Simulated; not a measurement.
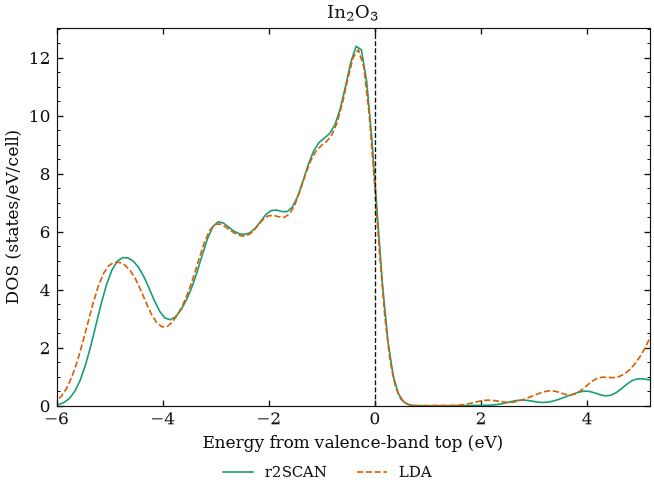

Total densities of states of corundum-type In₂O₃, space group R-3c (No. 167), 10 atoms in the primitive cell (a = 5.487 Å, c = 14.510 Å (hexagonal axes)), by two methods on the same cell. The DOS curves are built from the levels of the k mesh with Gaussians 0.55 eV wide, which also blur the band edges; ripples of that width can come from the mesh. Each is counted from its own valence-band top.

How do the methods compare?

r2SCAN gives a gap of 1.88 eV and LDA gives a gap of 1.18 eV.

Settings. r2SCAN: built-in PAW, no spin polarisation, no spin-orbit coupling, 6×6×6 k mesh, 500 eV cutoff, Fermi-Dirac smearing of 0.05 eV. LDA: built-in PAW, no spin polarisation, no spin-orbit coupling, 6×6×6 k mesh, 420 eV cutoff, Fermi-Dirac smearing of 0.05 eV.

Gaps are the smallest over all k points computed. The PAW data sets were made with another functional. LDA, GGA and most meta-GGA functionals understate gaps. The usual form of In2O3 is bixbyite.

Wall times with 10 atoms in the input: r2SCAN band structure, 21 s on 4 threads of Arm Neoverse V1; LDA band structure, 31 s on 4 threads of Intel Xeon at 2.5 GHz (Skylake/Cascade Lake). The times give a sense of scale, and aren't a controlled comparison. The hosts were shared, so the times are rough. The program was a development build.
